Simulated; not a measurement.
# AlH3O3: relaxation, part 2 of 2

Aim: for AlH3O3, relax the crystal.

DFT PBE+D3(BJ), scalar-relativistic, plane waves, PAW.

### 3 Relaxing cell and atoms

The input, input.yaml:

```yaml
crystal:
  lattice:
    - [5.039579, 0.0, 0.0]
    - [-2.4699, 4.455216, 0.0]
    - [-0.828666, -2.144366, 4.841484]
  atoms:
    - { symbol: Al, position: [0.171516, 0.333993, 0.002158] }
    - { symbol: Al, position: [0.828484, 0.666007, 0.997842] }
    - { symbol: H, position: [0.585985, 0.913914, 0.797798] }
    - { symbol: H, position: [0.089078, 0.630902, 0.40684] }
    - { symbol: H, position: [0.414015, 0.086086, 0.202202] }
    - { symbol: H, position: [0.910922, 0.369098, 0.59316] }
    - { symbol: H, position: [0.662714, 0.781952, 0.414095] }
    - { symbol: H, position: [0.337286, 0.218048, 0.585905] }
    - { symbol: O, position: [0.226145, 0.096509, 0.210173] }
    - { symbol: O, position: [0.041832, 0.524347, 0.78408] }
    - { symbol: O, position: [0.958168, 0.475653, 0.21592] }
    - { symbol: O, position: [0.415062, 0.266648, 0.784445] }
    - { symbol: O, position: [0.773855, 0.903491, 0.789827] }
    - { symbol: O, position: [0.584938, 0.733352, 0.215555] }
basis:
  ecutwfc: 420
kpoints:
  mp_grid: { grid: [6, 6, 4] }
hamiltonian:
  xc: pbe
  dispersion: d3bj
scf:
  occupations: { method: gaussian, width: 0.02 }
output:
  forces: true
  stress: true
  eigenvalues: true
relax:
  adjacent_minimum: "off"
  f_tol: 0.02
  max_steps: 70
  cell: { stress_tol: 0.1 }
```

Started as:

```bash
> dft run input.yaml --threads 2 --pin off --max-ram 5120MiB --backend cpu --events-out ev --progress --plain --runs-dir out
```

Standard output:

```text
Warning: RAYON_NUM_THREADS=2 ignored (pool sized by the plan → 2); use --threads N
[... 10 set-up lines as earlier in the session ...]
Crystal: 14 atoms, lattice volume = 108.703 Å³
Basis set: ecut = 420 eV, 2135 PW (Γ), exchange–correlation on 72×72×72 points (8 copies of the dense FFT grid, shifted against one another)
Bands: 38, of which v1, the nominal top of the filled ones, is band 24 counted from 1 (23 counted from 0)
[... 2 set-up lines as earlier in the session ...]
k-points: 76 of 144
[... 10 set-up lines as earlier in the session ...]
SCF iter   1: F=—  HF=-4585.572010 eV  |F-HF|=—  |Δ(HF+E_count)|=         —  Δρ=1.97e-3  dr2=1.78e-3  ethr=1.77e-3  ⟨swp⟩=6.1  Hψ=13752  notcnv=0  defer=82
preconditioner: auto → Resta (q_TF=auto, 2.381 Å⁻¹)  ε∞=2.9  [insulator: Δε(μ)=4.935 eV  Ē_g=18.015 eV  σ=0.020 eV  W_gap=1.00  n_scr=18 (ndim 8)  ℏωp=24.7 eV  f_vac=0.030  D(μ)=0.00/eV (n_scr^D=0)  ε∞_Penn≈2.9]
SCF iter   2: F=—  HF=-4585.570824 eV  |F-HF|=—  |Δ(HF+E_count)|=   1.19e-3  Δρ=1.02e-3  dr2=4.28e-4  ethr=3.70e-6  ⟨swp⟩=2.2  Hψ=5818  notcnv=0  defer=579
SCF iter   3: F=—  HF=-4585.569818 eV  |F-HF|=—  |Δ(HF+E_count)|=   1.01e-3  Δρ=3.75e-4  dr2=1.06e-4  ethr=8.92e-7  ⟨swp⟩=2.0  Hψ=4098  notcnv=0  defer=579
SCF iter   4: F=—  HF=-4585.569795 eV  |F-HF|=—  |Δ(HF+E_count)|=   2.22e-5  Δρ=7.89e-5  dr2=4.82e-6  ethr=2.22e-7  ⟨swp⟩=2.0  Hψ=3888  notcnv=0  defer=579
SCF iter   5: F=—  HF=-4585.569804 eV  |F-HF|=—  |Δ(HF+E_count)|=   8.65e-6  Δρ=3.01e-5  dr2=7.94e-7  ethr=1.00e-8  ⟨swp⟩=2.1  Hψ=3755  notcnv=0  defer=579
SCF iter   6: F=—  HF=-4585.569805 eV  |F-HF|=—  |Δ(HF+E_count)|=   3.93e-7  Δρ=1.66e-5  dr2=2.35e-7  ethr=1.65e-9  ⟨swp⟩=2.1  Hψ=3994  notcnv=0  defer=579
SCF iter   7: F=-4585.569805 eV  HF=-4585.569805 eV  |F-HF|=1.04e-8  |Δ(HF+E_count)|=   2.28e-8  Δρ=3.69e-6  dr2=8.44e-9  ethr=2.08e-10  ⟨swp⟩=10.8  Hψ=14374  notcnv=0
SCF 1 converged in 7 iterations: F = -4585.569805 eV  dr2 = 8.44e-9
relax step   1: F+E_penalty+E_count = -4585.56980452 eV  Δ(F+E_penalty+E_count) = +0.000e0 eV  max|allowed force component| = 1.313e-1 eV/Å  Δτ_max = 0.0000 Å  P = -2.202 GPa  Ω = 108.703 Å³  (7 SCF iters, dr2 threshold 1.00e-7 eV, accepted)
Crystal: 14 atoms, lattice volume = 105.780 Å³
Basis set: ecut = 420 eV, 2091 PW (Γ), exchange–correlation on 72×72×72 points (8 copies of the dense FFT grid, shifted against one another)
Initial density: handed on by an earlier stage of this run
Initial wavefunctions: those handed on with the density
iter 1 solved again at ethr=5.65e-5 eV; its pass at ethr=3.10e-3 eV (dr2=2.71e-2 eV) is discarded
SCF iter   1: F=—  HF=-4585.612028 eV  |F-HF|=—  |Δ(HF+E_count)|=         —  Δρ=8.47e-3  dr2=2.85e-2  ethr=5.65e-5  ⟨swp⟩=2.9  Hψ=14875  notcnv=0
preconditioner: auto → Resta (q_TF=auto, 2.392 Å⁻¹)  ε∞=2.9  [insulator: Δε(μ)=5.054 eV  Ē_g=18.183 eV  σ=0.020 eV  W_gap=1.00  n_scr=18 (ndim 8)  ℏωp=25.0 eV  f_vac=0.014  D(μ)=0.00/eV (n_scr^D=0)  ε∞_Penn≈2.9]
SCF iter   2: F=—  HF=-4585.609674 eV  |F-HF|=—  |Δ(HF+E_count)|=   2.35e-3  Δρ=4.11e-3  dr2=5.64e-3  ethr=5.65e-5  ⟨swp⟩=2.7  Hψ=5044  notcnv=0
SCF iter   3: F=—  HF=-4585.610828 eV  |F-HF|=—  |Δ(HF+E_count)|=   1.15e-3  Δρ=9.92e-4  dr2=7.10e-4  ethr=1.18e-5  ⟨swp⟩=2.9  Hψ=5298  notcnv=0
SCF iter   4: F=—  HF=-4585.610896 eV  |F-HF|=—  |Δ(HF+E_count)|=   6.82e-5  Δρ=2.39e-4  dr2=5.67e-5  ethr=1.48e-6  ⟨swp⟩=2.0  Hψ=4219  notcnv=0
SCF iter   5: F=—  HF=-4585.610950 eV  |F-HF|=—  |Δ(HF+E_count)|=   5.39e-5  Δρ=1.08e-4  dr2=8.79e-6  ethr=1.18e-7  ⟨swp⟩=2.0  Hψ=4255  notcnv=0
SCF iter   6: F=-4585.610952 eV  HF=-4585.610951 eV  |F-HF|=3.58e-7  |Δ(HF+E_count)|=   1.25e-6  Δρ=3.38e-5  dr2=9.08e-7  ethr=2.92e-9  ⟨swp⟩=7.6  Hψ=14649  notcnv=0
SCF 2 converged in 6 iterations: F = -4585.610952 eV  dr2 = 9.08e-7
relax step   2: F+E_penalty+E_count = -4585.61095177 eV  Δ(F+E_penalty+E_count) = -4.115e-2 eV  max|allowed force component| = 1.324e-1 eV/Å  Δτ_max = 0.0433 Å  P = -0.628 GPa  Ω = 105.780 Å³  energy of the carried Pulay correction = +1.590e-2 eV  (6 SCF iters, dr2 threshold 1.40e-6 eV, accepted)
Crystal: 14 atoms, lattice volume = 104.580 Å³
Basis set: ecut = 420 eV, 2065 PW (Γ), exchange–correlation on 72×72×72 points (8 copies of the dense FFT grid, shifted against one another)
iter 1 solved again at ethr=6.20e-6 eV; its pass at ethr=3.10e-3 eV (dr2=2.97e-3 eV) is discarded
SCF iter   1: F=—  HF=-4585.623010 eV  |F-HF|=—  |Δ(HF+E_count)|=         —  Δρ=2.43e-3  dr2=3.02e-3  ethr=6.20e-6  ⟨swp⟩=3.3  Hψ=14319  notcnv=0
preconditioner: auto → Resta (q_TF=auto, 2.396 Å⁻¹)  ε∞=2.9  [insulator: Δε(μ)=5.124 eV  Ē_g=18.253 eV  σ=0.020 eV  W_gap=1.00  n_scr=18 (ndim 8)  ℏωp=25.2 eV  f_vac=0.015  D(μ)=0.00/eV (n_scr^D=0)  ε∞_Penn≈2.9]
SCF iter   2: F=—  HF=-4585.622745 eV  |F-HF|=—  |Δ(HF+E_count)|=   2.65e-4  Δρ=1.21e-3  dr2=5.92e-4  ethr=6.20e-6  ⟨swp⟩=2.3  Hψ=4378  notcnv=0
SCF iter   3: F=—  HF=-4585.622858 eV  |F-HF|=—  |Δ(HF+E_count)|=   1.13e-4  Δρ=3.54e-4  dr2=9.33e-5  ethr=1.23e-6  ⟨swp⟩=2.0  Hψ=4305  notcnv=0
SCF iter   4: F=—  HF=-4585.622881 eV  |F-HF|=—  |Δ(HF+E_count)|=   2.26e-5  Δρ=6.96e-5  dr2=4.06e-6  ethr=1.94e-7  ⟨swp⟩=2.3  Hψ=4309  notcnv=0
SCF iter   5: F=-4585.622886 eV  HF=-4585.622886 eV  |F-HF|=9.39e-8  |Δ(HF+E_count)|=   5.14e-6  Δρ=1.67e-5  dr2=2.15e-7  ethr=2.92e-9  ⟨swp⟩=7.7  Hψ=14313  notcnv=0
SCF 3 converged in 5 iterations: F = -4585.622886 eV  dr2 = 2.15e-7
relax step   3: F+E_penalty+E_count = -4585.62288603 eV  Δ(F+E_penalty+E_count) = -1.193e-2 eV  max|allowed force component| = 7.969e-2 eV/Å  Δτ_max = 0.0139 Å  P = +0.170 GPa  Ω = 104.580 Å³  energy of the carried Pulay correction = +2.256e-2 eV  (5 SCF iters, dr2 threshold 1.40e-6 eV, accepted)
[... from here on, the SCF cycles and remarks between the steps are left out ...]
relax step   4: F+E_penalty+E_count = -4585.62693625 eV  Δ(F+E_penalty+E_count) = -4.050e-3 eV  max|allowed force component| = 4.219e-2 eV/Å  Δτ_max = 0.0134 Å  P = +0.238 GPa  Ω = 104.196 Å³  energy of the carried Pulay correction = +2.470e-2 eV  (5 SCF iters, dr2 threshold 3.97e-7 eV, accepted)
relax step   5: F+E_penalty+E_count = -4585.62931163 eV  Δ(F+E_penalty+E_count) = -2.375e-3 eV  max|allowed force component| = 7.590e-2 eV/Å  Δτ_max = 0.0141 Å  P = +0.125 GPa  Ω = 104.036 Å³  energy of the carried Pulay correction = +2.560e-2 eV  (5 SCF iters, dr2 threshold 3.02e-7 eV, accepted)
relax step   6: F+E_penalty+E_count = -4585.62907398 eV  Δ(F+E_penalty+E_count) = +2.376e-4 eV  max|allowed force component| = 1.339e-1 eV/Å  Δτ_max = 0.0194 Å  P = +0.063 GPa  Ω = 104.028 Å³  energy of the carried Pulay correction = +2.564e-2 eV  (5 SCF iters, dr2 threshold 3.60e-7 eV, rejected (line search))
relax step   7: F+E_penalty+E_count = -4585.62988138 eV  Δ(F+E_penalty+E_count) = -5.698e-4 eV  max|allowed force component| = 1.341e-2 eV/Å  Δτ_max = 0.0116 Å  P = -0.006 GPa  Ω = 104.101 Å³  energy of the carried Pulay correction = +2.524e-2 eV  (8 SCF iters, accepted)
relax step   8: F+E_penalty+E_count = -4585.63106304 eV  Δ(F+E_penalty+E_count) = -1.182e-3 eV  max|allowed force component| = 1.664e-2 eV/Å  Δτ_max = 0.0185 Å  P = +0.001 GPa  Ω = 103.940 Å³  energy of the carried Pulay correction = +2.614e-2 eV  (8 SCF iters, accepted)
relax step   9: F+E_penalty+E_count = -4585.61308450 eV  Δ(F+E_penalty+E_count) = +1.798e-2 eV  max|allowed force component| = 1.536e-2 eV/Å  Δτ_max = 0.0000 Å  P = -0.288 GPa  Ω = 103.940 Å³  stress off target by 5.02e-1 GPa  SCF on the basis re-selected at this cell (its energy is not comparable with the rows above)  (5 SCF iters)
relax step  10: F+E_penalty+E_count = -4585.61706610 eV  Δ(F+E_penalty+E_count) = -3.982e-3 eV  max|allowed force component| = 3.238e-2 eV/Å  Δτ_max = 0.0406 Å  P = -0.125 GPa  Ω = 103.289 Å³  energy of the carried Pulay correction = +3.502e-3 eV  (6 SCF iters, dr2 threshold 6.29e-7 eV, accepted)
relax step  11: F+E_penalty+E_count = -4585.61999113 eV  Δ(F+E_penalty+E_count) = -2.925e-3 eV  max|allowed force component| = 4.370e-2 eV/Å  Δτ_max = 0.0357 Å  P = +0.100 GPa  Ω = 102.936 Å³  energy of the carried Pulay correction = +5.514e-3 eV  (6 SCF iters, dr2 threshold 3.52e-7 eV, accepted)
relax step  12: F+E_penalty+E_count = -4585.61979240 eV  Δ(F+E_penalty+E_count) = +1.987e-4 eV  max|allowed force component| = 1.440e-2 eV/Å  Δτ_max = 0.0106 Å  P = +0.045 GPa  Ω = 103.059 Å³  energy of the carried Pulay correction = +4.851e-3 eV  (5 SCF iters, dr2 threshold 1.19e-7 eV, accepted)
relax step  13: F+E_penalty+E_count = -4585.61977988 eV  Δ(F+E_penalty+E_count) = +1.251e-5 eV  max|allowed force component| = 2.792e-2 eV/Å  Δτ_max = 0.0197 Å  P = +0.021 GPa  Ω = 103.064 Å³  energy of the carried Pulay correction = +4.807e-3 eV  (6 SCF iters, dr2 threshold 2.90e-8 eV, accepted)
relax step  14: F+E_penalty+E_count = -4585.61996918 eV  Δ(F+E_penalty+E_count) = -1.893e-4 eV  max|allowed force component| = 8.323e-3 eV/Å  Δτ_max = 0.0040 Å  P = -0.002 GPa  Ω = 103.074 Å³  energy of the carried Pulay correction = +4.770e-3 eV  (5 SCF iters, dr2 threshold 4.87e-8 eV, accepted)
relax step  15: F+E_penalty+E_count = -4585.61612942 eV  Δ(F+E_penalty+E_count) = +3.840e-3 eV  max|allowed force component| = 8.310e-3 eV/Å  Δτ_max = 0.0000 Å  P = -0.034 GPa  Ω = 103.074 Å³  stress off target by 1.66e-1 GPa  SCF on the basis re-selected at this cell (its energy is not comparable with the rows above)  (5 SCF iters)
relax step  16: F+E_penalty+E_count = -4585.61811715 eV  Δ(F+E_penalty+E_count) = -1.988e-3 eV  max|allowed force component| = 2.188e-2 eV/Å  Δτ_max = 0.0259 Å  P = +0.031 GPa  Ω = 102.802 Å³  energy of the carried Pulay correction = +1.520e-3 eV  (6 SCF iters, dr2 threshold 6.92e-8 eV, accepted)
relax step  17: F+E_penalty+E_count = -4585.61827819 eV  Δ(F+E_penalty+E_count) = -1.610e-4 eV  max|allowed force component| = 8.709e-3 eV/Å  Δτ_max = 0.0052 Å  P = -0.012 GPa  Ω = 102.794 Å³  energy of the carried Pulay correction = +1.582e-3 eV  (5 SCF iters, dr2 threshold 3.71e-8 eV, accepted)
iter 1 solved again at ethr=7.07e-8 eV; its pass at ethr=3.10e-3 eV (dr2=3.39e-5 eV) is discarded
SCF iter   1: F=—  HF=-4585.616973 eV  |F-HF|=—  |Δ(HF+E_count)|=         —  Δρ=1.07e-4  dr2=8.12e-7  ethr=7.07e-8  ⟨swp⟩=3.3  Hψ=22678  notcnv=0
preconditioner: auto → Resta (q_TF=auto, 2.403 Å⁻¹)  ε∞=2.9  [insulator: Δε(μ)=5.193 eV  Ē_g=18.311 eV  σ=0.020 eV  W_gap=1.00  n_scr=18 (ndim 8)  ℏωp=25.4 eV  f_vac=0.008  D(μ)=0.00/eV (n_scr^D=0)  ε∞_Penn≈2.9]
SCF iter   2: F=—  HF=-4585.617045 eV  |F-HF|=—  |Δ(HF+E_count)|=   7.20e-5  Δρ=5.48e-5  dr2=2.14e-7  ethr=1.69e-9  ⟨swp⟩=2.6  Hψ=4802  notcnv=0
SCF iter   3: F=—  HF=-4585.617072 eV  |F-HF|=—  |Δ(HF+E_count)|=   2.69e-5  Δρ=3.34e-6  dr2=7.28e-9  ethr=4.46e-10  ⟨swp⟩=2.0  Hψ=4708  notcnv=0
SCF iter   4: F=-4585.617072 eV  HF=-4585.617072 eV  |F-HF|=1.80e-9  |Δ(HF+E_count)|=  4.50e-10  Δρ=8.51e-7  dr2=4.22e-10  ethr=1.17e-12  ⟨swp⟩=3.4  Hψ=11581  notcnv=0
SCF 18 converged in 4 iterations: F = -4585.617072 eV  dr2 = 4.22e-10
relax step  18: F+E_penalty+E_count = -4585.61707165 eV  Δ(F+E_penalty+E_count) = +1.207e-3 eV  max|allowed force component| = 8.477e-3 eV/Å  Δτ_max = 0.0000 Å  P = -0.018 GPa  Ω = 102.794 Å³  stress off target by 8.08e-2 GPa  SCF on the basis re-selected at this cell (its energy is not comparable with the rows above)  (4 SCF iters)
basis re-selected at this cell: Δ(F+E_penalty+E_count) = +1.207e-3 eV, ΔP = -0.006 GPa vs the last step (what re-selecting the basis moved, of the pressure what is left beyond the Pulay correction that the steps carried, after the strain that the cell walked since its last selection, with what the two solves' SCF thresholds leave and, on support functions, any second-order correction that the steps lacked; it is no measure of the basis error at this ecutwfc). This SCF's stress stands 8.08e-2 GPa from its target on what of the cell is left free (relax.cell.stress_tol is 1.00e-1 GPa) and its largest allowed force component is 8.48e-3 eV/Å (relax.f_tol is 2.00e-2 eV/Å): within both
SCF converged after 4 iterations
Free energy (F): -4585.617072 eV
Harris-Foulkes:  -4585.617072 eV  (|F-HF|=1.80e-9)
Internal energy: -4585.617072 eV  (E = F + TS)
E sigma→0 (E₀):  -4585.617072 eV
Fermi energy:    5.638038 eV
--- Per-component energies (eV) ---
  E_band       = -179.684043
  E_kinetic    = 1200.261874
  E_local      = -2554.613030  (includes V_loc(G=0)·N_el)
  E_nonlocal   = 316.906480
  E_hartree    = 892.697237
  E_xc         = -579.709519
  E_vxc        = -697.405407  (∫ρ·V_xc dr)
  E_paw        = -1890.349908  (= ΣΔE_a)
  E_vpaw       = -230.236377  (= ΣTr[D̂ρ^β])
  E_aug_tail   = 0.007865  (compensation charges beyond the density's cutoff)
  E_ewald      = -1969.322058
  E_disp       = -1.496013  (pairwise vdW)
  E_smearing   = -0.000000  (= −TS)
  E_closure    = -0.000000  (closes the sum)
  Σ components = -4585.617072   (vs F -4585.617072, Δ=0.00e0)
--- Forces (eV/Å), atoms counted from 1 ---
  atom   1  Al    -0.00029808    -0.00812389     0.00406808
  atom   2  Al     0.00029808     0.00812389    -0.00406808
  atom   3  H      0.00381554    -0.00134325    -0.00161854
  atom   4  H      0.00113472    -0.00006286    -0.00458005
  atom   5  H     -0.00381554     0.00134325     0.00161854
  atom   6  H     -0.00113472     0.00006286     0.00458005
  atom   7  H     -0.00164477     0.00145535    -0.00617694
  atom   8  H      0.00164477    -0.00145535     0.00617694
  atom   9  O      0.00099904     0.00061028    -0.00181445
  atom  10  O      0.00049386     0.00167182    -0.00847692
  atom  11  O     -0.00049386    -0.00167182     0.00847692
  atom  12  O     -0.00242634     0.00331819    -0.00390292
  atom  13  O     -0.00099904    -0.00061028     0.00181445
  atom  14  O      0.00242634    -0.00331819     0.00390292
  max |Σ_I F_I| component: 8.67e-19 eV/Å
--- Stress (GPa, compression-positive) ---
       -0.010850      -0.030545       0.028514
       -0.030540      -0.000370      -0.055050
        0.028514      -0.055051      -0.042180
  P = ⅓ Tr σ = -0.0178 GPa (-0.178 kbar)
--- Band table (eV; the first three rows and the last of 76) ---
  k-point 0: bands = ["-16.1945", "-14.7890", "-14.7152", "-14.4953", "-14.3210", "-14.1357", "-4.4145", "-3.1855", "-2.7704", "-2.4896", "-2.1414", "-1.7564", "-1.3516", "-0.2762", "0.0756", "0.7089", "0.9494", "1.3960", "1.8879", "2.2301", "2.2588", "2.5481", "2.7093", "3.0414", "8.2347", "11.6417", "13.6892", "13.8029", "14.0906", "14.2326", "14.4718", "15.1556", "15.3332", "15.5126", "15.8354", "16.4302", "17.3191", "17.4927"]
  k-point 1: bands = ["-16.0249", "-14.9026", "-14.7390", "-14.6273", "-14.3437", "-14.1014", "-3.9299", "-3.2051", "-2.6862", "-2.3236", "-2.0860", "-1.8297", "-1.5164", "-0.1828", "0.2896", "0.4133", "0.8631", "1.0941", "1.5976", "2.1704", "2.2721", "2.3573", "2.6957", "2.9500", "9.0524", "11.5444", "13.1787", "13.7279", "14.2695", "14.2828", "14.5934", "14.8876", "15.3174", "15.6678", "15.8211", "16.6357", "17.2753", "17.6545"]
  k-point 2: bands = ["-15.7337", "-15.2304", "-14.7716", "-14.5641", "-14.4878", "-14.0360", "-3.2571", "-3.2079", "-2.5639", "-2.3274", "-2.0952", "-1.7942", "-1.6890", "-0.0595", "0.2079", "0.4291", "0.5956", "0.7847", "1.2183", "2.1437", "2.2026", "2.3794", "2.7017", "2.8604", "10.2697", "10.8792", "13.0043", "13.7063", "14.2163", "14.2754", "14.7647", "14.8927", "15.3551", "15.6043", "15.9100", "16.3925", "17.4233", "17.8366"]
  k-point 75: bands = ["-15.2462", "-15.1826", "-14.8280", "-14.7757", "-14.7384", "-14.1792", "-3.2658", "-3.1984", "-2.8594", "-2.3112", "-2.1036", "-1.7812", "-0.9030", "-0.1877", "0.1460", "0.5027", "0.9140", "1.5158", "1.6025", "1.7445", "1.9215", "1.9487", "2.3469", "2.7142", "11.2481", "11.7624", "12.4263", "13.0600", "13.2274", "13.7015", "14.1978", "15.3934", "15.5921", "15.9310", "16.2776", "16.6457", "16.9011", "17.7943"]
--- Relaxed structure (15 steps of the walk, 14 accepted, 3 SCFs on fresh bases) ---
  F+E_penalty+E_count = -4585.61707165 eV   max|allowed force component| = 8.477e-3 eV/Å   (the final SCF, on the basis selected at the relaxed cell)
  cell:  # Å, volume = 102.7944 Å³
    - [4.993163815823467, -0.023362521873018134, 0.042123773753985606]
    - [-2.467805423816434, 4.412390069726613, -0.17348367422562963]
    - [-0.7706250288714337, -2.2804905501240036, 4.750704901312247]
  atoms:
    - { symbol: Al, position: [0.17073215431201827, 0.3356983835989214, 0.0023898507195598776] }
    - { symbol: Al, position: [0.8292678456879816, 0.6643016164010785, 0.99761014928044] }
    - { symbol: H, position: [0.5708086190360651, 0.8888423853931081, 0.7945534253941275] }
    - { symbol: H, position: [0.0922968748047426, 0.6595538449935006, 0.4229977528326502] }
    - { symbol: H, position: [0.429191380963935, 0.11115761460689223, 0.20544657460587243] }
    - { symbol: H, position: [0.9077031251952574, 0.34044615500649944, 0.5770022471673498] }
    - { symbol: H, position: [0.6691873851585215, 0.7909329202764769, 0.4237088208806578] }
    - { symbol: H, position: [0.3308126148414784, 0.209067079723523, 0.576291179119342] }
    - { symbol: O, position: [0.23775210317513018, 0.11690350303683751, 0.21489778318408304] }
    - { symbol: O, position: [0.039220505229178415, 0.5085914003177288, 0.7771459325885637] }
    - { symbol: O, position: [0.9607794947708217, 0.49140859968227113, 0.22285406741143618] }
    - { symbol: O, position: [0.4033464440677473, 0.24110687829918867, 0.7731549610467261] }
    - { symbol: O, position: [0.7622478968248697, 0.8830964969631625, 0.7851022168159169] }
    - { symbol: O, position: [0.5966535559322528, 0.7588931217008115, 0.2268450389532738] }
```

It took 71 s on 2 threads of Intel Xeon 6975P-C (Granite Rapids), shared host; peak memory 0.57 GiB.

The steps of the relaxation:

| step | energy from step 1 (eV/cell) | largest force component (eV/Å) | pressure (GPa) | volume (Å³) |
| --- | --- | --- | --- | --- |
| 1 | 0.0000 | 0.1313 | -2.20 | 108.70 |
| 2 | -0.0411 | 0.1324 | -0.63 | 105.78 |
| 3 | -0.0531 | 0.0797 | 0.17 | 104.58 |
| 4 | -0.0571 | 0.0422 | 0.24 | 104.20 |
| 5 | -0.0595 | 0.0759 | 0.13 | 104.04 |
| 6 | -0.0593 | 0.1339 | 0.06 | 104.03 |
| 7 | -0.0601 | 0.0134 | -0.01 | 104.10 |
| 8 | -0.0613 | 0.0166 | 0.00 | 103.94 |
| 9 | -0.0433 | 0.0154 | -0.29 | 103.94 |
| 10 | -0.0473 | 0.0324 | -0.12 | 103.29 |
| 11 | -0.0502 | 0.0437 | 0.10 | 102.94 |
| 12 | -0.0500 | 0.0144 | 0.04 | 103.06 |
| 13 | -0.0500 | 0.0279 | 0.02 | 103.06 |
| 14 | -0.0502 | 0.0083 | 0.00 | 103.07 |
| 15 | -0.0463 | 0.0083 | -0.03 | 103.07 |
| 16 | -0.0483 | 0.0219 | 0.03 | 102.80 |
| 17 | -0.0485 | 0.0087 | -0.01 | 102.79 |
| 18 | -0.0473 | 0.0085 | -0.02 | 102.79 |

Step 1 is the start. Steps 9, 15, 18 each repeat the geometry before them on a plane-wave basis chosen anew, so the energy can jump there without any move. Step 6 was tried and not accepted.

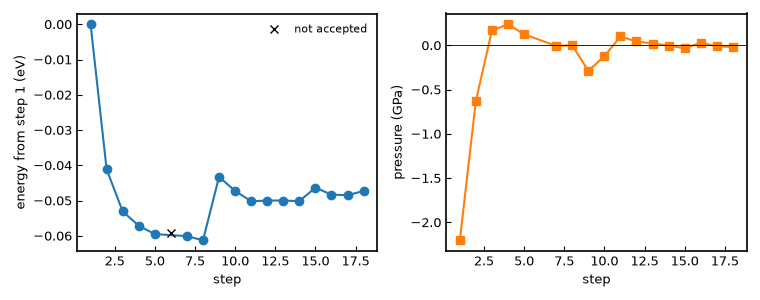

Energy and pressure along the relaxation.

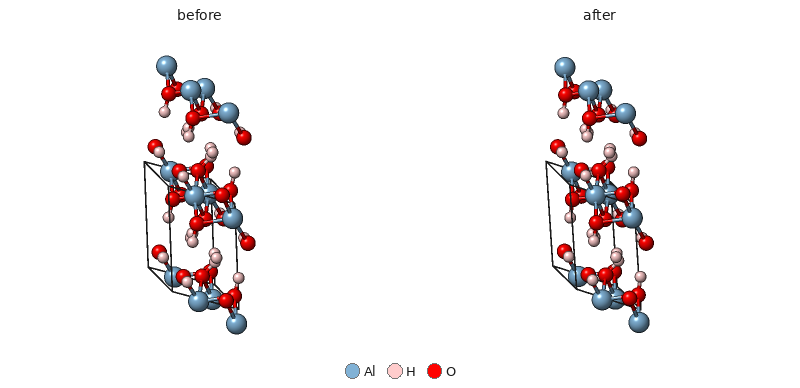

Before and after, at one scale.

|  | before | after | change |
| --- | --- | --- | --- |
| a (Å) | 5.040 | 4.993 | -0.9 % |
| b (Å) | 5.094 | 5.059 | -0.7 % |
| c (Å) | 5.360 | 5.326 | -0.6 % |
| α (°) | 105.96 | 109.48 | +3.3 % |
| β (°) | 98.89 | 97.77 | -1.1 % |
| γ (°) | 119.00 | 119.48 | +0.4 % |
| volume (Å³/atom) | 7.76 | 7.34 | -5.4 % |
| shortest distance (Å) | 0.974 | 0.973 | 0.0 % |
| space group (0.01 Å) | P-1 | P-1 | same |

The run keeps the 2 symmetry operations of the start, so it could not have lowered the symmetry.

### 4 What came out

What follows sums up all 2 parts. Changes of volume or cell count from the first structure of part 1.

```
            quantity                                                                        value
        relaxed cell  a = 4.993 Å, b = 5.059 Å, c = 5.326 Å, α = 109.48°, β = 97.77°, γ = 119.48°
space group (0.01 Å)                                                                  P-1 (No. 2)
              volume                                                                 7.34 Å³/atom
```

What this shows: The cell shrank by 5.4 % in volume on relaxing.
